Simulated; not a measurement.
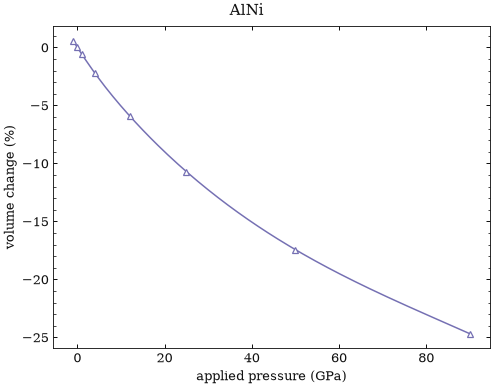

The plot gives the computed volume change against applied pressure for AlNi, space group Pm-3m (No. 221).

Starting cell:
```xyz
2
Lattice="2.8624 0.0000 0.0000 0.0000 2.8624 0.0000 0.0000 0.0000 2.8624" Properties=species:S:1:pos:R:3 pbc="T T T"
Al    1.4312    1.4312    1.4312
Ni    0.0000    0.0000    0.0000
```

Calculation: volume, enthalpy and cell of a crystal along a series of hydrostatic pressures at zero temperature, keeping its symmetry; changes are against the given cell; the k mesh follows the cell and the gap; plane waves with PAW datasets, Γ-centred k mesh. Level: PBEsol, no spin polarisation.

wave cutoff 420 eV; occupations Gaussian; k mesh at zero pressure 14×14×14; smearing width at zero pressure 0.1 eV.

### How does the volume change vary with applied pressure?

It falls from 0.59 % at applied pressure −1 GPa to −24.68 % at 90 GPa.

### Is there a gap?

No, the levels on the k mesh show a metal at every point.

Caveats: far from the equilibrium volume; no spin polarisation, a magnetic state may lie lower.

Timing: 8 timed runs behind this (inputs of 2 atoms) took 10 to 21 s of wall time each (median 17 s), on one thread of Arm Neoverse V1 or Intel Xeon Platinum 8259CL (Skylake/Cascade Lake). Of these: PBEsol cell relaxation, 11 s. The hosts were shared, so the times are rough. The program was a development build.
